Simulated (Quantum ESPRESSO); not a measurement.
# Run report: BaC2, band-structure run (part 2 of 2)

Continued. System: BaC2 (3 atoms in the cell). Method: Kohn-Sham DFT of a periodic cell, LDA, GBRV 1.5 LDA, no spin polarisation (Quantum ESPRESSO 7.5); cutoff 612.26 eV, 9×9×9 k-mesh, fermi-dirac of 0.05 eV. The structure derives from a Materials Project entry.

Geometry of the input (Å; fractional positions):
```
-2.2035  2.2035  3.6345
2.2035  -2.2035  3.6345
2.2035  2.2035  -3.6345
Ba 0.0000  0.0000  0.0000
C  0.4130  0.4130  0.0000
C  0.5870  0.5870  -0.0000
```

### What the program printed, continued
```
   -21.5769  -7.8825  -6.6701  -6.5853  -6.2938   1.7515   2.6134   3.2780
     3.4822   7.1689   8.4676   9.0023   9.9105  11.4330  12.0740

          k = 0.3202 0.2135 0.0647 (  2437 PWs)   bands (ev):

   -21.5605  -7.9615  -6.7574  -6.6262  -6.3018   1.7296   2.5371   3.2895
     3.5841   6.6105   9.7418  10.1541  10.4599  11.0247  12.1828

          k = 0.4269 0.3202 0.0647 (  2442 PWs)   bands (ev):

   -21.5464  -7.8064  -6.8559  -6.6864  -6.6039   1.7631   2.9030   3.3355
     3.7402   6.2201   9.8961  10.8309  11.3186  11.5575  12.1322

          k = 0.5337 0.4269 0.0647 (  2430 PWs)   bands (ev):

   -21.5409  -7.5983  -7.0304  -6.8046  -6.6648   1.7866   3.1820   3.3562
     3.8123   6.0833   9.6034  10.8965  11.5573  12.4686  12.4737

          k = 0.2135-0.0000 0.1294 (  2438 PWs)   bands (ev):

   -21.5779  -7.8896  -6.6190  -6.5929  -6.3207   1.4908   2.8424   3.1811
     3.6795   7.7807   8.1525   8.7482  10.0608  11.1530  11.9424

          k = 0.3202 0.1067 0.1294 (  2425 PWs)   bands (ev):

   -21.5660  -8.0478  -6.6593  -6.6168  -6.1862   1.4527   2.5483   3.0669
     3.8012   7.3883   9.0860   9.6735  10.6295  11.1662  12.2345

          k = 0.4269 0.2135 0.1294 (  2427 PWs)   bands (ev):

   -21.5528  -8.0097  -6.7533  -6.6579  -6.3311   1.4945   2.6817   3.0804
     3.9462   6.9423   9.7043  10.5477  10.8963  11.3180  12.2926

          k = 0.5337 0.3202 0.1294 (  2434 PWs)   bands (ev):

   -21.5444  -7.8082  -6.9332  -6.6975  -6.5433   1.5561   3.0580   3.1439
     4.0468   6.6946   9.1492  10.9903  11.2346  12.2395  12.3399

          k = 0.1067-0.1067 0.1294 (  2429 PWs)   bands (ev):

   -21.5827  -7.7485  -6.6715  -6.5823  -6.4166   1.5259   2.9782   3.4611
     3.5624   7.5536   8.2528   8.3649   9.5604  10.8340  12.0434

          k = 0.3202-0.0000 0.1941 (  2424 PWs)   bands (ev):

   -21.5666  -8.0910  -6.6236  -6.6117  -6.1510   1.2340   2.6073   2.9301
     4.0695   8.1619   8.8097   9.4426  10.6944  11.4171  11.7280

          k = 0.4269 0.1067 0.1941 (  2425 PWs)   bands (ev):

   -21.5578  -8.1514  -6.6506  -6.6444  -6.1293   1.2304   2.5125   2.8626
     4.1735   7.9324   9.5536  10.0475  10.5091  11.5893  11.9165

          k = 0.5337 0.2135 0.1941 (  2423 PWs)   bands (ev):

   -21.5505  -8.0209  -6.7865  -6.6700  -6.3083   1.3054   2.7595   2.9884
     4.2545   7.6325   8.8711  10.4345  11.4902  11.7983  12.1236

          k = 0.6404 0.3202 0.1941 (  2431 PWs)   bands (ev):

   -21.5477  -7.8849  -6.9321  -6.6801  -6.3991   1.3503   2.8438   3.2070
     4.2783   7.5241   8.5333  10.3908  11.1279  12.1651  12.2397

          k = 0.1067-0.2135 0.1941 (  2431 PWs)   bands (ev):

   -21.5726  -7.9148  -6.6929  -6.6083  -6.2791   1.2920   2.7759   3.2847
     3.9605   7.6922   8.7743   8.9585  10.0980  11.1389  11.6686

          k = 0.4269-0.0000 0.2588 (  2429 PWs)   bands (ev):

   -21.5592  -8.2051  -6.6436  -6.6068  -6.0571   1.0924   2.4471   2.7794
     4.3355   8.7379   9.5973   9.7850  10.3385  10.9068  11.8936

          k = 0.5337 0.1067 0.2588 (  2426 PWs)   bands (ev):

   -21.5563  -8.1605  -6.6644  -6.6474  -6.1254   1.1268   2.5303   2.8404
     4.3660   8.6245   8.9680  10.0776  10.8671  11.0933  11.9396

          k = 0.6404 0.2135 0.2588 (  2425 PWs)   bands (ev):

   -21.5547  -7.9935  -6.8204  -6.6579  -6.2603   1.2015   2.6655   3.1679
     4.3623   8.1741   8.6001   9.8046  10.9504  11.1731  12.1451

          k = 0.1067-0.3202 0.2588 (  2422 PWs)   bands (ev):

   -21.5622  -8.0724  -6.6836  -6.6342  -6.1755   1.1512   2.6019   3.0266
     4.2824   8.1172   9.4136   9.5219  10.2780  11.0508  11.9169

          k = 0.2135-0.2135 0.2588 (  2422 PWs)   bands (ev):

   -21.5634  -7.9512  -6.7888  -6.6339  -6.2434   1.1953   2.6642   3.3091
     4.2337   7.7777   9.1787   9.4983  10.2392  10.5547  12.0690

          k = 0.2135 0.2135 0.1294 (  2431 PWs)   bands (ev):

   -21.5682  -7.9274  -6.7532  -6.6012  -6.2597   1.5052   2.6068   3.4036
     3.6869   6.9948   9.2758   9.4091  10.0599  11.0400  12.1806

          k = 0.3202 0.3202 0.1294 (  2443 PWs)   bands (ev):

   -21.5520  -7.8862  -6.8444  -6.6453  -6.4446   1.5626   2.7305   3.3963
     3.8489   6.5119   9.6497  10.6040  10.7831  10.9782  12.3687

          k = 0.4269 0.4269 0.1294 (  2443 PWs)   bands (ev):

   -21.5416  -7.6356  -6.9196  -6.9030  -6.6141   1.6336   3.1182   3.4166
     3.9654   6.2486   9.0630  10.8428  12.0187  12.2284  12.4819

          k =-0.0000-0.0000 0.1294 (  2415 PWs)   bands (ev):

   -21.5885  -7.5803  -6.6388  -6.6388  -6.5438   1.5524   3.3112   3.5020
     3.5020   7.8643   7.8643   7.9409   9.1993  10.3367  12.1868

          k = 0.3202 0.2135 0.1941 (  2431 PWs)   bands (ev):

   -21.5582  -7.9889  -6.7823  -6.6239  -6.2726   1.3163   2.6229   3.2466
     4.0796   7.1943   9.5182  10.0017  10.4847  10.7210  12.2774

          k = 0.4269 0.3202 0.1941 (  2435 PWs)   bands (ev):

   -21.5459  -7.8379  -6.8721  -6.7123  -6.5152   1.4117   2.9466   3.2586
     4.1799   6.8369   8.6938  11.0095  11.2970  11.8621  12.3568

          k = 0.5337 0.4269 0.1941 (  2439 PWs)   bands (ev):

   -21.5411  -7.6491  -6.9981  -6.8460  -6.5765   1.4647   3.2111   3.2689
     4.2161   6.7114   8.3430  11.0166  11.8416  12.1716  12.8617

          k =-0.0000-0.1067 0.1941 (  2428 PWs)   bands (ev):

   -21.5822  -7.7054  -6.6449  -6.6233  -6.4900   1.3268   3.2533   3.3796
     3.8288   7.9025   8.2403   8.2623   9.5897  10.6306  11.9396

          k = 0.4269 0.2135 0.2588 (  2426 PWs)   bands (ev):

   -21.5517  -8.0339  -6.7674  -6.6469  -6.3025   1.2154   2.7293   3.0228
     4.3335   7.7438   8.5979  10.5293  11.3398  11.4761  12.1031

          k = 0.5337 0.3202 0.2588 (  2433 PWs)   bands (ev):

   -21.5451  -7.8443  -6.9033  -6.7062  -6.4912   1.3088   3.0082   3.1684
     4.3516   7.5265   7.8869  11.1350  11.2702  12.0745  12.3680

          k =-0.0000-0.2135 0.2588 (  2425 PWs)   bands (ev):

   -21.5718  -7.9190  -6.6505  -6.6406  -6.3183   1.1785   2.9223   3.1404
     4.2073   8.1847   8.7794   8.8831  10.3109  11.2665  11.3741

          k = 0.1067-0.1067 0.2588 (  2428 PWs)   bands (ev):

   -21.5756  -7.7813  -6.7017  -6.6463  -6.4154   1.2081   3.0593   3.3897
     4.1340   7.9034   8.4661   8.9626   9.8784  10.9533  11.5296

          k = 0.6404 0.3202 0.3236 (  2422 PWs)   bands (ev):

   -21.5499  -7.9066  -6.8858  -6.6502  -6.3967   1.2725   2.7844   3.2818
     4.3027   7.3648   8.4955  10.5918  10.8771  11.4662  12.2051

          k =-0.0000-0.3202 0.3236 (  2426 PWs)   bands (ev):

   -21.5621  -8.1010  -6.6778  -6.6278  -6.1585   1.1269   2.6171   2.9094
     4.3743   8.7258   9.3988   9.6399  10.2073  11.0689  11.5474

          k = 0.1067-0.2135 0.3236 (  2428 PWs)   bands (ev):

   -21.5660  -7.9241  -6.7300  -6.6830  -6.2876   1.1778   2.7994   3.2271
     4.3436   8.2298   8.9203   9.6023  10.2807  10.7239  11.7857

          k = 0.0000 0.5337-0.1941 (  2428 PWs)   bands (ev):

   -21.5577  -8.1953  -6.6821  -6.6125  -6.0668   1.1908   2.4359   2.7802
     4.2644   8.8431   9.6166   9.7656  10.4712  10.9004  12.0931

          k =-0.8539-0.3202-0.1941 (  2425 PWs)   bands (ev):

   -21.5579  -8.0596  -6.7282  -6.6898  -6.1888   1.2376   2.6128   2.9951
     4.3238   8.7955   9.0211   9.5840  10.8634  11.2173  11.5913

          k =-0.7471-0.2135-0.1941 (  2418 PWs)   bands (ev):

   -21.5581  -7.9328  -6.8288  -6.7248  -6.2530   1.2717   2.6921   3.2448
     4.3305   8.5578   8.8924   9.2757  10.6981  11.0805  12.2826

          k =-0.0000 0.4269-0.1294 (  2421 PWs)   bands (ev):

   -21.5606  -8.1807  -6.6594  -6.6020  -6.0661   1.3792   2.4035   2.7976
     3.9374   8.1725   8.9869  10.0443  11.0031  11.7502  11.8820

          k = 0.1067 0.5337-0.1294 (  2423 PWs)   bands (ev):

   -21.5550  -8.1344  -6.7110  -6.6641  -6.1409   1.3903   2.5075   2.8443
     4.0763   8.0630   9.6499  10.0567  10.6996  11.8032  12.1121

          k =-0.7471-0.3202-0.1294 (  2423 PWs)   bands (ev):

   -21.5516  -7.9581  -6.8526  -6.7378  -6.2716   1.4354   2.6918   3.1280
     4.1600   7.8741   9.1732   9.8203  11.1896  11.9586  12.0762

          k = 0.0000 0.3202-0.0647 (  2441 PWs)   bands (ev):

   -21.5696  -8.0615  -6.6189  -6.6012  -6.1606   1.6675   2.4655   2.9575
     3.5750   7.7060   8.3172   9.5890  10.8102  11.8937  11.9771

          k = 0.1067 0.4269-0.0647 (  2425 PWs)   bands (ev):

   -21.5588  -8.1232  -6.6714  -6.6444  -6.1444   1.6184   2.4236   2.8844
     3.7338   7.4209   9.4598  10.1916  11.1144  11.6092  12.1423

          k = 0.2135 0.5337-0.0647 (  2433 PWs)   bands (ev):

   -21.5497  -7.9873  -6.7972  -6.7178  -6.3268   1.6337   2.7370   2.9914
     3.8920   7.0865   9.9415  10.3474  11.3064  11.6759  12.3177

          k =-0.6404-0.3202-0.0647 (  2426 PWs)   bands (ev):

   -21.5462  -7.8405  -6.9620  -6.7368  -6.4138   1.6506   2.8687   3.1790
     3.9558   6.9656   9.6964  10.2187  11.2198  12.3955  12.4171

          k =-0.0000 0.2135-0.0000 (  2435 PWs)   bands (ev):

   -21.5803  -7.8674  -6.6105  -6.5791  -6.3317   1.9119   2.5447   3.2040
     3.4248   7.5343   7.8854   8.8624   9.9600  11.1076  12.3060

          k = 0.1067 0.3202-0.0000 (  2433 PWs)   bands (ev):

   -21.5675  -8.0286  -6.6499  -6.6219  -6.1964   1.8176   2.4022   3.0587
     3.5010   7.1106   8.8767   9.7593  10.6283  11.8548  12.0178

          k = 0.2135 0.4269-0.0000 (  2436 PWs)   bands (ev):

   -21.5532  -7.9903  -6.7485  -6.6718  -6.3502   1.7816   2.6176   3.0868
     3.6644   6.6420  10.2261  10.5378  10.9812  11.2788  11.9790

          k = 0.3202 0.5337-0.0000 (  2438 PWs)   bands (ev):

   -21.5441  -7.7811  -6.9438  -6.7050  -6.5745   1.7922   3.0444   3.1507
     3.7953   6.3822  10.0407  10.7602  11.2044  12.1065  12.2998

          k = 0.4269 0.4269 0.2588 (  2440 PWs)   bands (ev):

   -21.5414  -7.6689  -6.9479  -6.8916  -6.5468   1.3747   3.1697   3.2905
     4.3343   7.1291   7.7744  11.0383  11.9531  12.0591  12.6254

          k =-0.0000-0.0000 0.2588 (  2423 PWs)   bands (ev):

   -21.5805  -7.6218  -6.6668  -6.6668  -6.5916   1.2311   3.4429   3.4429
     4.0249   7.5773   8.6236   8.6236   9.5563  10.5039  11.9228

          k =-0.0000-0.1067 0.3236 (  2422 PWs)   bands (ev):

   -21.5737  -7.7192  -6.7105  -6.6748  -6.5297   1.2101   3.2547   3.3334
     4.2756   7.6004   9.1202   9.1877   9.9687  10.8219  11.6858

          k =-0.0000-0.2135 0.3883 (  2426 PWs)   bands (ev):

   -21.5648  -7.9053  -6.7631  -6.6651  -6.3511   1.2574   2.9164   3.1192
     4.3527   8.0328   9.6036   9.8753  10.4320  11.1260  11.3011

          k = 0.1067-0.1067 0.3883 (  2411 PWs)   bands (ev):

   -21.5676  -7.7637  -6.7697  -6.7358  -6.4526   1.2805   3.0618   3.3417
     4.3347   7.6572   9.4907   9.8642  10.2199  10.9136  11.3346

          k = 0.0000 0.6404-0.1294 (  2422 PWs)   bands (ev):

   -21.5580  -8.0726  -6.7752  -6.6421  -6.1843   1.3699   2.5959   2.9102
     4.1959   8.7797   9.2811  10.1227  10.6045  11.0414  11.8313

          k =-0.8539-0.2135-0.1294 (  2420 PWs)   bands (ev):

   -21.5603  -7.8871  -6.8165  -6.7496  -6.3150   1.3971   2.8065   3.1979
     4.2528   8.1242   9.4395   9.9504  10.7749  11.0582  11.7960

          k =-0.0000 0.5337-0.0647 (  2419 PWs)   bands (ev):

   -21.5566  -8.1659  -6.7419  -6.6164  -6.0829   1.5399   2.3704   2.7928
     3.9004   8.4903   9.4064   9.6598  11.2488  11.6944  12.1877

          k = 0.1067 0.6404-0.0647 (  2415 PWs)   bands (ev):

   -21.5551  -8.0242  -6.8048  -6.7160  -6.2071   1.5367   2.5950   2.9880
     4.0433   8.5224   8.9128  10.3332  11.0610  11.5704  11.7827

          k =-0.7471-0.2135-0.0647 (  2424 PWs)   bands (ev):

   -21.5546  -7.8884  -6.8547  -6.8275  -6.2674   1.5477   2.6988   3.2205
     4.0928   8.4451   8.5927  10.1742  10.8955  11.8750  12.1665

          k = 0.0000 0.4269-0.0000 (  2427 PWs)   bands (ev):

   -21.5612  -8.1620  -6.6796  -6.6002  -6.0734   1.7007   2.2869   2.8099
     3.6441   7.9420   8.7489  10.0910  11.6230  11.8593  12.2679

          k = 0.1067 0.5337-0.0000 (  2415 PWs)   bands (ev):

   -21.5545  -8.1141  -6.7458  -6.6690  -6.1504   1.6479   2.4492   2.8518
     3.8260   7.8138   9.7883  10.0003  11.0744  12.1158  12.3113

          k = 0.2135 0.6404-0.0000 (  2426 PWs)   bands (ev):

   -21.5504  -7.9314  -6.8634  -6.7894  -6.2783   1.6492   2.6819   3.1187
     3.9489   7.6102   9.3565  10.2788  11.2827  11.8434  12.5029

          k =-0.0000-0.0000 0.3883 (  2418 PWs)   bands (ev):

   -21.5714  -7.6005  -6.7471  -6.6985  -6.6985   1.2990   3.4051   3.4051
     4.2920   7.2490   9.6737   9.6737   9.9262  10.7206  12.1779

          k =-0.0000-0.1067 0.4530 (  2420 PWs)   bands (ev):

   -21.5661  -7.6710  -6.8545  -6.7010  -6.5848   1.4125   3.2422   3.3147
     4.2751   7.3515  10.1371  10.2457  10.3099  11.0218  11.3675

          k = 0.0000 0.7471-0.0647 (  2424 PWs)   bands (ev):

   -21.5602  -7.8618  -6.8787  -6.6811  -6.3829   1.5206   2.9057   3.1177
     4.1569   7.8903   9.9242  10.5634  10.9093  11.1165  11.3021

          k =-0.8539-0.1067-0.0647 (  2422 PWs)   bands (ev):

   -21.5623  -7.7079  -6.9054  -6.7579  -6.4829   1.5275   3.0647   3.3249
     4.1847   7.4934  10.1393  10.4871  10.5164  11.1747  11.4054

          k =-0.0000 0.6404-0.0000 (  2417 PWs)   bands (ev):

   -21.5565  -8.0496  -6.8297  -6.6478  -6.1976   1.5855   2.5658   2.9151
     3.9925   8.7461   9.1103  10.0174  11.1999  11.5271  11.9226

          k = 0.1067 0.7471-0.0000 (  2419 PWs)   bands (ev):

   -21.5580  -7.8564  -6.8842  -6.7631  -6.3279   1.5822   2.8034   3.1916
     4.0904   8.0568   9.2685  10.5739  10.9145  11.5147  11.6925

          k =-0.0000-0.0000 0.5177 (  2438 PWs)   bands (ev):

   -21.5655  -7.5229  -6.9284  -6.7190  -6.7190   1.5329   3.3938   3.3938
     4.1932   7.0655  10.1646  10.6277  10.6278  10.8837  11.9541

          k = 0.0000 0.8539-0.0000 (  2431 PWs)   bands (ev):

   -21.5632  -7.6259  -6.9455  -6.7113  -6.6045   1.5768   3.2396   3.3121
     4.1567   7.2620  10.4500  10.6337  10.7985  11.1105  11.2806

     the Fermi energy is     5.2208 ev

!    total energy              =     -93.35190800 Ry
     estimated scf accuracy    <          3.1E-11 Ry
     smearing contrib. (-TS)   =      -0.00000000 Ry
     internal energy E=F+TS    =     -93.35190800 Ry

     The total energy is F=E-TS. E is the sum of the following terms:
     one-electron contribution =     -11.95405774 Ry
     hartree contribution      =      12.96104478 Ry
     xc contribution           =     -34.64027142 Ry
     ewald contribution        =     -59.71862362 Ry

     convergence has been achieved in   9 iterations

     negative rho (up, down):  9.204E-02 0.000E+00

     Forces acting on atoms (cartesian axes, Ry/au):

     atom    1 type  1   force =     0.00000000    0.00000000    0.00000000
     atom    2 type  2   force =     0.00000000   -0.00000000    0.01810226
     atom    3 type  2   force =     0.00000000   -0.00000000   -0.01810226

     Total force =     0.025600     Total SCF correction =     0.000004

     Computing stress (Cartesian axis) and pressure

     negative rho (up, down):  9.204E-02 0.000E+00
          total   stress  (Ry/bohr**3)                   (kbar)     P=      -39.24
  -0.00023084  -0.00000000  -0.00000000          -33.96       -0.00       -0.00
   0.00000000  -0.00023084  -0.00000000            0.00      -33.96       -0.00
  -0.00000000   0.00000000  -0.00033863           -0.00        0.00      -49.81

=------------------------------------------------------------------------------=
   JOB DONE.
=------------------------------------------------------------------------------=
```

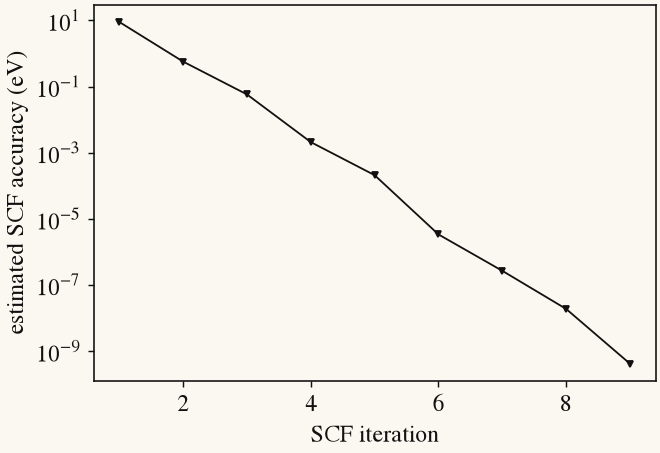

Figure 1. Convergence of the self-consistent field: estimated SCF accuracy against the iteration. The field takes 9 iterations in all.

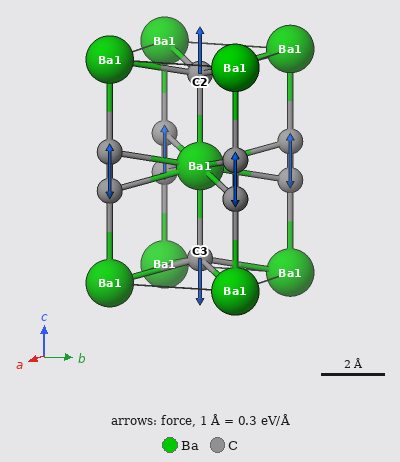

Figure 2. Forces on the atoms as blue arrows (ball-and-stick view of the cell 2 times as large as that of the calculation, set on its symmetry axes, seen slightly off an axis; atoms are numbered from 1 in the order of the input). The largest act on C2, C3 (0.47 eV/Å). The geometry is not a stationary point of this energy.

### Key numbers

```csv
quantity,value
outcome,converged
space group (tolerance 0.01 Å),I4/mmm (139)
electrons treated,18
free energy,−1270.1174 eV
Fermi energy of the self-consistent step,5.221 eV
gap on the k-point mesh,1.54 eV
gap on the band path,1.50 eV
pressure,−3.92 GPa
largest force (length of the vector),0.465 eV/Å
wall time,51 s (CPU time 1.7 min)
peak memory,0.52 GiB
```

Notes on the run: negative rho.

Hardware: 2 MPI ranks of Arm Neoverse V2. The host was shared with other jobs.
